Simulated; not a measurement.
# Single-point calculation of Ge₁₆H₃CI (part 2 of 2)

Continued. System: Ge₁₆H₃CI (slab, 21 atoms in the cell). Method: DFT PBE+D3(BJ), scalar-relativistic, plane waves, PAW, no spin polarisation; cutoff 420 eV, 3×4×1 k-mesh, Gaussian smearing of 0.1 eV. The structure derives from an entry of the Crystallography Open Database. It belongs to a series of runs on one base structure; here: the whole at its places in the relaxed adsorbed structure.

Geometry of the input (Å; fractional positions):
```
8.0601  0.0000  0.0000
0.0000  5.6994  0.0000
0.0000  0.0000  25.8534
Ge 0.2500  0.0000  0.3094
Ge 0.7500  0.0000  0.3094
Ge 0.5000  0.2500  0.3094
Ge 0.0000  0.2500  0.3094
Ge 0.5000  0.5000  0.3874
Ge 0.0000  0.5000  0.3874
Ge 0.7500  0.7500  0.3874
Ge 0.2500  0.7500  0.3874
Ge 0.7505  0.0050  0.4646
Ge 0.2492  0.0113  0.4650
Ge -0.0009  0.2639  0.4696
Ge 0.5012  0.2630  0.4699
Ge 0.0034  0.4625  0.5566
Ge 0.4937  0.4663  0.5563
Ge 0.2477  0.6986  0.5297
Ge 0.7498  0.6974  0.5330
C  0.5274  0.9333  0.6562
I  0.7653  1.0361  0.6243
H  0.4356  1.0415  0.6361
H  0.5108  0.7463  0.6480
H  0.5318  0.9696  0.6977
```

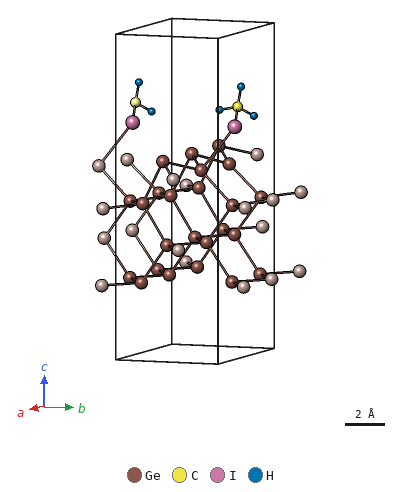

The structure as given in the input (ball-and-stick view of the cell of the calculation, with the vacuum cut short, seen slightly off an axis; neighbours outside the cell are drawn fainter). An atom can appear more than once, as a periodic image.

### Output, continued
```
  k-point 1: bands = ["-46.2381", "-46.1915", "-46.1186", "-45.9241", "-45.9186", "-24.6010", "-24.5534", "-24.5141", "-24.4402", "-24.4316", "-24.4245", "-24.4131", "-24.4116", "-24.4044", "-24.4000", "-24.3945", "-24.3861", "-24.3795", "-24.3752", "-24.3501", "-24.3471", "-24.3422", "-24.3325", "-24.3247", "-24.3234", "-24.3116", "-24.3076", "-24.3012", "-24.2954", "-24.2892", "-24.2814", "-24.2786", "-24.2708", "-24.2656", "-24.2565", "-24.2479", "-24.2332", "-24.2286", "-24.2256", "-24.2221", "-24.2129", "-24.2110", "-24.1970", "-24.1957", "-24.1841", "-24.1817", "-24.1767", "-24.1681", "-24.1651", "-24.1419", "-24.1329", "-24.1178", "-24.1167", "-24.1138", "-24.1111", "-24.0858", "-24.0602", "-24.0508", "-24.0307", "-24.0075", "-23.9957", "-23.9918", "-23.9835", "-23.9734", "-23.9635", "-23.9502", "-23.9386", "-23.9066", "-23.8982", "-23.8861", "-23.8831", "-23.8698", "-23.8240", "-23.8232", "-23.8227", "-23.8180", "-23.8127", "-23.8067", "-23.8007", "-23.8004", "-23.7971", "-23.7953", "-23.7880", "-23.7846", "-23.7755", "-14.9280", "-12.3271", "-11.4795", "-10.4941", "-9.8415", "-9.6796", "-9.6572", "-9.4971", "-8.6646", "-8.6298", "-7.3353", "-7.2507", "-6.8500", "-6.7614", "-6.7016", "-6.5493", "-6.4573", "-6.4252", "-5.2191", "-4.9269", "-3.4794", "-3.2466", "-2.9383", "-2.7069", "-2.6456", "-2.5988", "-2.5457", "-2.4083", "-2.0061", "-1.9258", "-1.8467", "-1.5819", "-1.1523", "-0.8626", "-0.7836", "-0.3836", "-0.2542", "0.0219", "0.1240", "0.1618", "0.5976", "0.7043", "1.0726", "1.6653", "1.8675", "1.9268", "2.1586", "2.3156", "2.6320", "2.6953", "2.8207", "2.8785", "3.0015", "3.6632", "3.6907", "3.9836", "4.0655", "4.1649", "4.4423", "4.5849", "4.5953", "4.7000", "4.8203", "5.0449"]
  k-point 2: bands = ["-46.2381", "-46.1915", "-46.1185", "-45.9241", "-45.9186", "-24.6011", "-24.5534", "-24.5141", "-24.4402", "-24.4316", "-24.4244", "-24.4132", "-24.4105", "-24.4013", "-24.3956", "-24.3938", "-24.3867", "-24.3859", "-24.3832", "-24.3545", "-24.3442", "-24.3345", "-24.3256", "-24.3240", "-24.3170", "-24.3159", "-24.3081", "-24.3048", "-24.2963", "-24.2917", "-24.2838", "-24.2805", "-24.2752", "-24.2660", "-24.2556", "-24.2543", "-24.2326", "-24.2253", "-24.2196", "-24.2168", "-24.2116", "-24.2105", "-24.1981", "-24.1962", "-24.1907", "-24.1882", "-24.1728", "-24.1593", "-24.1546", "-24.1521", "-24.1308", "-24.1209", "-24.1185", "-24.1142", "-24.1121", "-24.0849", "-24.0605", "-24.0509", "-24.0314", "-24.0078", "-23.9959", "-23.9923", "-23.9822", "-23.9699", "-23.9633", "-23.9496", "-23.9420", "-23.9060", "-23.8974", "-23.8871", "-23.8837", "-23.8691", "-23.8242", "-23.8235", "-23.8224", "-23.8181", "-23.8128", "-23.8069", "-23.8008", "-23.8007", "-23.7971", "-23.7953", "-23.7880", "-23.7849", "-23.7755", "-14.9215", "-12.3169", "-10.8445", "-10.7303", "-10.0917", "-9.9280", "-9.7276", "-9.5861", "-8.5687", "-8.5647", "-7.4778", "-7.2909", "-7.0385", "-6.9167", "-6.8001", "-6.6952", "-6.2748", "-5.9927", "-5.2160", "-4.7519", "-4.4051", "-3.3338", "-3.1951", "-2.9244", "-2.7012", "-2.5190", "-2.4237", "-1.6400", "-1.4988", "-1.3348", "-1.3083", "-1.2116", "-1.2055", "-0.9297", "-0.7833", "-0.7678", "-0.6780", "-0.4190", "-0.1722", "0.1350", "0.2574", "0.8045", "1.3038", "1.6704", "1.9419", "2.2518", "2.3623", "2.5107", "2.6424", "3.0185", "3.3846", "3.5510", "3.6692", "4.0678", "4.1289", "4.2275", "4.3076", "4.3677", "4.4971", "4.5226", "4.6999", "4.8745", "4.8937", "5.0510"]
  k-point 6: bands = ["-46.2381", "-46.1915", "-46.1185", "-45.9241", "-45.9186", "-24.6010", "-24.5534", "-24.5142", "-24.4405", "-24.4328", "-24.4244", "-24.4172", "-24.4114", "-24.4094", "-24.4041", "-24.3906", "-24.3877", "-24.3769", "-24.3746", "-24.3534", "-24.3503", "-24.3398", "-24.3291", "-24.3218", "-24.3139", "-24.3084", "-24.3022", "-24.2978", "-24.2934", "-24.2893", "-24.2799", "-24.2778", "-24.2702", "-24.2596", "-24.2517", "-24.2499", "-24.2438", "-24.2289", "-24.2257", "-24.2223", "-24.2175", "-24.2127", "-24.2068", "-24.2022", "-24.1892", "-24.1855", "-24.1769", "-24.1687", "-24.1591", "-24.1472", "-24.1297", "-24.1207", "-24.1132", "-24.1087", "-24.1066", "-24.0866", "-24.0730", "-24.0404", "-24.0306", "-23.9997", "-23.9960", "-23.9913", "-23.9825", "-23.9742", "-23.9710", "-23.9330", "-23.9307", "-23.9163", "-23.8959", "-23.8894", "-23.8836", "-23.8770", "-23.8536", "-23.8215", "-23.8183", "-23.8139", "-23.8110", "-23.8038", "-23.8002", "-23.7964", "-23.7943", "-23.7939", "-23.7900", "-23.7816", "-23.7747", "-14.9276", "-12.3278", "-11.2632", "-10.6417", "-10.2678", "-9.6111", "-9.4916", "-9.2727", "-9.2387", "-8.6439", "-7.2361", "-7.1133", "-6.8806", "-6.7628", "-6.6241", "-6.5519", "-6.0209", "-5.2700", "-5.1918", "-5.0803", "-3.7818", "-3.4824", "-3.2950", "-3.1312", "-2.8434", "-2.7906", "-2.6047", "-2.2238", "-2.1090", "-1.9945", "-1.8162", "-1.7971", "-1.4600", "-1.3983", "-1.1653", "-0.8015", "-0.5242", "-0.0053", "0.1831", "0.2608", "0.5781", "1.0014", "1.4694", "1.8227", "2.1403", "2.4761", "2.6737", "2.8637", "2.9297", "3.0964", "3.3018", "3.4547", "3.6277", "3.7437", "3.8272", "4.0658", "4.1743", "4.3446", "4.5017", "4.5759", "4.6604", "4.8341", "4.8750", "5.0708"]
```

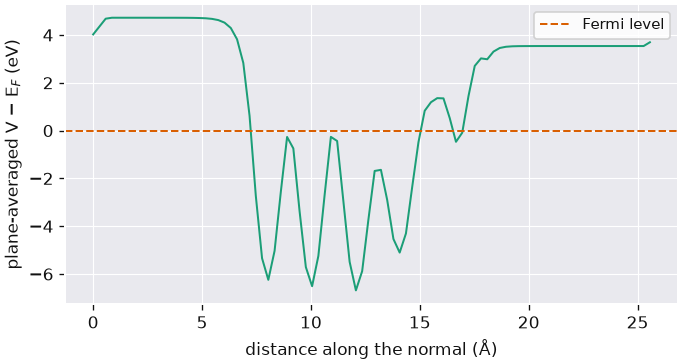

Plane average of the electrostatic potential energy of an electron across the cell, from the Fermi level. The vacuum level lies 3.54 eV above the Fermi level on the upper side and 4.72 eV on the lower.

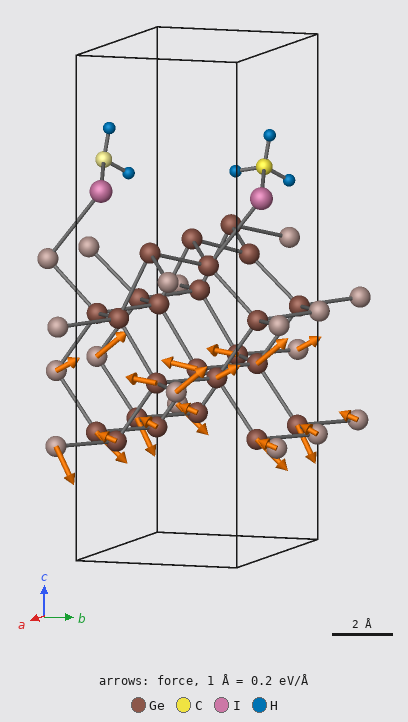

Forces on the atoms as orange arrows (ball-and-stick view of the cell of the calculation, with the vacuum cut short, seen slightly off an axis; neighbours outside the cell are drawn fainter); the smallest are left out. The largest act on Ge2 (0.30 eV/Å); Ge1, Ge8 (0.29 eV/Å); Ge5 (0.25 eV/Å); Ge6 (0.24 eV/Å), among others. Atoms are counted from 1 in the order of the input and aren't labelled in the picture. The geometry is not a stationary point of this energy.

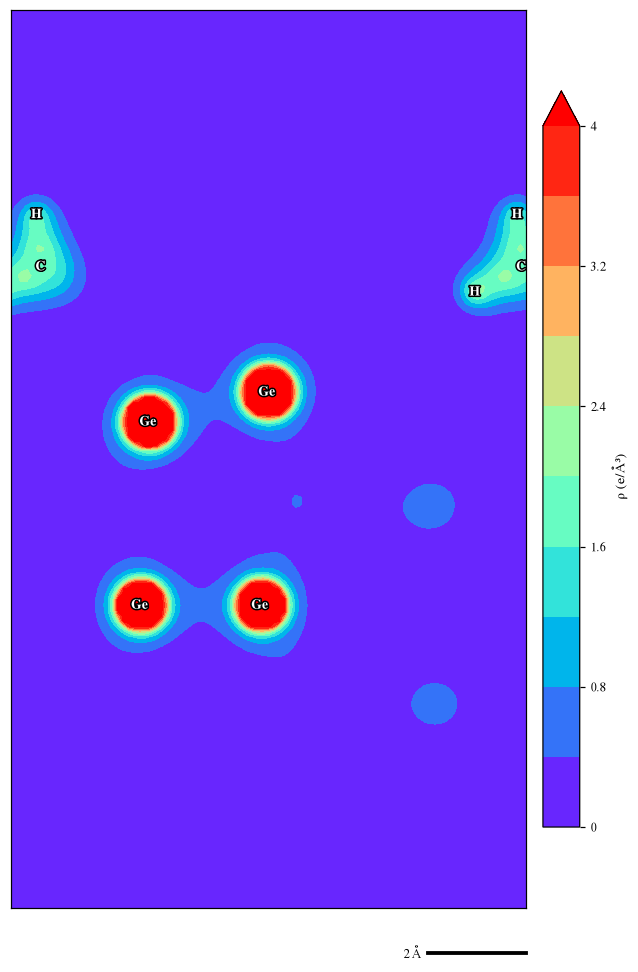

Valence charge density (pseudo) on the (110) plane of the calculation cell, a cut from vacuum to vacuum. Atoms in the plane: Ge, C and H. C–H (1.09 Å): ρ at the midpoint is about 2 e/Å³. Ge–Ge (2.47 Å): ρ is about 0.48 e/Å³ halfway. The density dies away to nearly zero in the vacuum. The fields are those of the smooth PAW valence density.

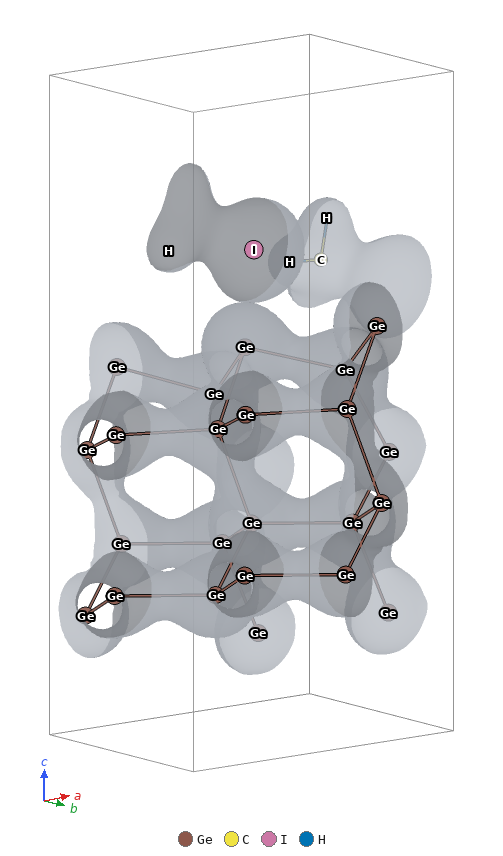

Isosurface of the valence charge density (pseudo) at 0.3 e/Å³ (grey), seen at an oblique angle. Sticks mark near contacts. At this value the density is joined into sheets; it holds about 85 % of the electrons treated as valence (semicore included). It is pinched off along the Ge–I (3.05 Å) contacts. On the grid the lowest density along these lines, outside the cores, is 1.9 e/Å³ (C–H, 1.09 Å), 0.78 e/Å³ (C–I, 2.17 Å), 0.49 e/Å³ (Ge–Ge, 2.44 Å) and 0.21 e/Å³ (Ge–I, 3.05 Å).

The PBE+D3(BJ) single point behind this (21 atoms in its input) took 52 s on 4 threads of Arm Neoverse V1, with a peak memory of 3.4 GiB. Command: `dft run input.yaml --threads 4 --pin off --max-ram 10240MiB --backend cpu --events-out ev --progress --plain --runs-dir out`. The host was shared, and the program was a development build.
